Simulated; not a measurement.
A series of calculations on TaN and related structures

**1. Relaxation**

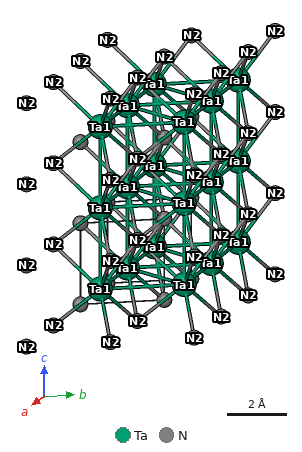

Solid TaN (set up in P-6m2), before the relaxation. Style: ball-and-stick. Shown: the cell of the calculation, repeated 3 × 2 × 3 with one cell outlined, slightly off an axis.

The calculation used an electronic-structure code, DFT PBE, scalar-relativistic, plane waves, PAW.

The input:
```yaml
crystal:
  lattice:
    - [2.9379988584, 0.0, 0.0]
    - [-1.4689994292, 2.5443816477, 0.0]
    - [0.0, 0.0, 2.883]
  atoms:
    - { symbol: Ta, position: [0.3333333333, 0.6666666667, 0.5] }
    - { symbol: "N", position: [0.0, 0.0, 0.0] }
basis:
  ecutwfc: 420
kpoints:
  mp_grid: { grid: [18, 18, 14] }
hamiltonian:
  xc: pbe
scf:
  occupations: { method: gaussian, width: 0.1 }
output:
  forces: true
  stress: true
  eigenvalues: true
relax:
  adjacent_minimum: "off"
  f_tol: 0.005
  max_steps: 80
  cell: { stress_tol: 0.05 }
```

Run as
```bash
dft run input.yaml --threads 4 --pin off --max-ram 10240MiB --backend cpu --events-out ev --progress --plain --runs-dir out
```

Predict the outcome.

After 5 accepted moves (7 points after the start) the energy has fallen by 2.1 meV per atom. All forces vanish by symmetry, so only the cell relaxes. Pressure: 4.69 GPa at the start and 0.00 GPa at the end. At 2 points the geometry stayed and the basis and grid were re-selected for the new cell (energy shift of 0.4 meV per atom at most each time). No atom moves by more than 0.005 Å relative to the cell. The drawn cell changes as follows: a = b 2.938 → 2.950 Å (+0.4 %), c 2.883 → 2.898 Å (+0.5 %); the volume changes by +1.3 %. Near-neighbour distances that change, for instance: Ta1–Ta1 2.883 → 2.898 Å, Ta1–Ta1 (another image) 2.938 → 2.950 Å, Ta1–N2 2.226 → 2.236 Å. The space group stays P-6m2 (No. 187). The run took 46 s on 4 threads of Intel(R) Xeon(R) Processor @ 2.50GHz (Skylake/Cascade Lake) (shared host), peak memory 0.46 GiB.

History of the run:

```csv
step,"E − E(0), meV/atom","pressure, GPa","volume, Å³/atom",note
0,0.00,4.69,10.776,
1,-0.77,-2.41,10.999,
2,-1.55,-0.15,10.921,
3,-1.69,0.06,10.917,
4,-1.69,0.00,10.919,
5,-2.13,0.06,10.919,"same geometry, new basis"
6,-2.12,0.00,10.921,
7,-2.12,0.00,10.921,"same geometry, new basis"
```

**2. Relaxation**

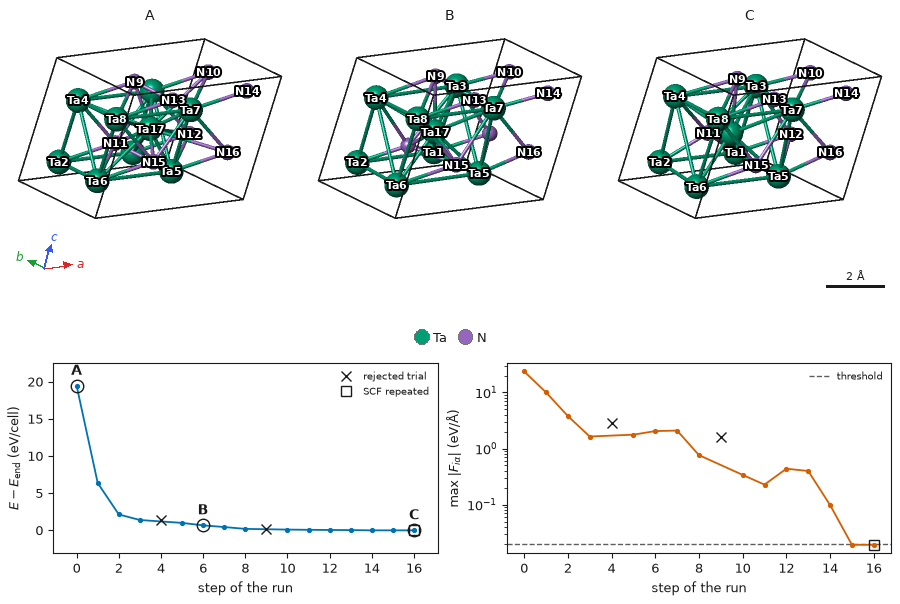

Frames of a relaxation of a defect cell of composition Ta$_{9}$N$_{8}$, marked on the history of the run. Style: ball-and-stick. Shown: the cell of the calculation (origin shifted), slightly off an axis.

Case: Ta interstitial, charge +0, atoms relaxed.

Level of theory: DFT PBE, scalar-relativistic, plane waves, PAW.

Input file:
```yaml
crystal:
  lattice:
    - [0.0, 0.0, 5.7955432028]
    - [-2.9501846797, -5.1098697569, 0.0]
    - [5.9003693593, 0.0, 0.0]
  atoms:
    - { symbol: Ta, position: [0.25, 0.1666666667, 0.8333333333] }
    - { symbol: Ta, position: [0.75, 0.1666666667, 0.8333333333] }
    - { symbol: Ta, position: [0.25, 0.1666666667, 0.3333333333] }
    - { symbol: Ta, position: [0.75, 0.1666666667, 0.3333333333] }
    - { symbol: Ta, position: [0.25, 0.6666666667, 0.8333333333] }
    - { symbol: Ta, position: [0.75, 0.6666666667, 0.8333333333] }
    - { symbol: Ta, position: [0.25, 0.6666666667, 0.3333333333] }
    - { symbol: Ta, position: [0.75, 0.6666666667, 0.3333333333] }
    - { symbol: "N", position: [0.0, 0.0, 0.5] }
    - { symbol: "N", position: [0.5, 0.0, 0.5] }
    - { symbol: "N", position: [0.0, 0.0, 0.0] }
    - { symbol: "N", position: [0.5, 0.0, 0.0] }
    - { symbol: "N", position: [0.0, 0.5, 0.5] }
    - { symbol: "N", position: [0.5, 0.5, 0.5] }
    - { symbol: "N", position: [0.0, 0.5, 0.0] }
    - { symbol: "N", position: [0.5, 0.5, 0.0] }
    - { symbol: Ta, position: [0.1076367971, 0.8299338047, 0.1526882715] }
basis:
  ecutwfc: 420
  xc_grid: 2
kpoints:
  mp_grid: { grid: [4, 5, 5], shift: [0.5, 0.0, 0.0] }
hamiltonian:
  xc: pbe
scf:
  occupations: { method: gaussian, width: 0.1 }
output:
  forces: true
  stress: false
  eigenvalues: true
  write_density: true
  write_potential: true
  elf: true
  volumetric_format: npy
relax:
  adjacent_minimum: "off"
  f_tol: 0.02
  max_steps: 60
```

Run as
```bash
dft run input.yaml --threads 4 --pin off --max-ram 10240MiB --backend cpu --events-out ev --progress --plain --runs-dir out
```

**Describe the path.**

The energy falls by 19.448 eV per cell of the calculation in 13 accepted moves (16 points after the start). The largest force component goes from 24 to 0.019 eV/Å. The line search rejected the trial steps at points 4, 9 of the run, counted from 0. 1 step only repeated the SCF at the same geometry. The largest move is that of Ta17, 0.70 Å along [−3 1 −1]. By element the largest moves are Ta 0.70 Å, N 0.67 Å. The cell doesn't change. Some distances before and after: Ta5–N11 2.236 → 3.053 Å, N16–Ta17 2.832 → 3.537 Å, Ta7–Ta17 1.942 → 2.634 Å, Ta2–Ta17 3.942 → 3.267 Å. Near contacts open: Ta5–N11 (2.24 → 3.05 Å), Ta6–N11 (2.24 → 3.05 Å). Bond angles that change, for instance: Ta2–N11–Ta17 160.3° → 119.7°, Ta1–N11–Ta4 135.2° → 167.1°, Ta4–N11–Ta17 83.8° → 66.3°. The run took 14 min on 4 threads of Intel(R) Xeon(R) Processor @ 2.50GHz (Skylake/Cascade Lake) (shared host), peak memory 1.1 GiB. Energy changes below include the shifts from bases selected anew. From step 0 to 6: Ta17 moves most (0.55 Å), energy −18.778 eV per cell of the calculation. From step 6 to 16: N11 moves most (0.50 Å), energy −0.670 eV per cell of the calculation.

Limits of the set-up: the cell has an odd number of electrons but was run without spin polarisation; the periodic images lie only 5.8 Å apart, so the values are limited by the cell's size.

**3. Path**

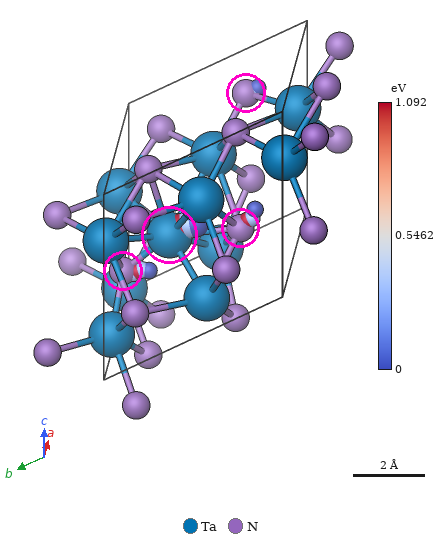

A search for the minimum-energy path of a defect cell of composition Ta9N8 (17 atoms in the cell) by the nudged elastic band. Images are numbered from 0 (start) to 4 (end). The start is drawn whole; smaller spheres mark the moving atoms (N, Ta) in the later images, joined by lines and coloured by the energy of the image relative to the start. Style: ball-and-stick. Shown: the simulation cell (origin moved), from a free direction. The atoms that move most are ringed. Bonds to atoms that aren't drawn are left out.

Method: DFT PBE, scalar-relativistic, plane waves, PAW. Run with plane-wave cutoff 420 eV; k-point mesh 4 × 5 × 5; Gaussian smearing 0.1 eV; 3 movable images; climbing image.

> What moves, how far, and at what cost in energy?

A Ta atom travels furthest, 0.83 Å from end to end, along −b, on a straight line. It doesn't move alone: N (0.74 Å), N (0.74 Å) move with it. The barrier is about 1.09 eV in both directions, with image 2 at the top; the ends have the same energy. The band converged in 7 iterations, with a climbing image at the top.

Limits of the set-up: the cell has an odd number of electrons but was run without spin polarisation; the periodic images lie only 5.8 Å apart, so the values are limited by the cell's size.
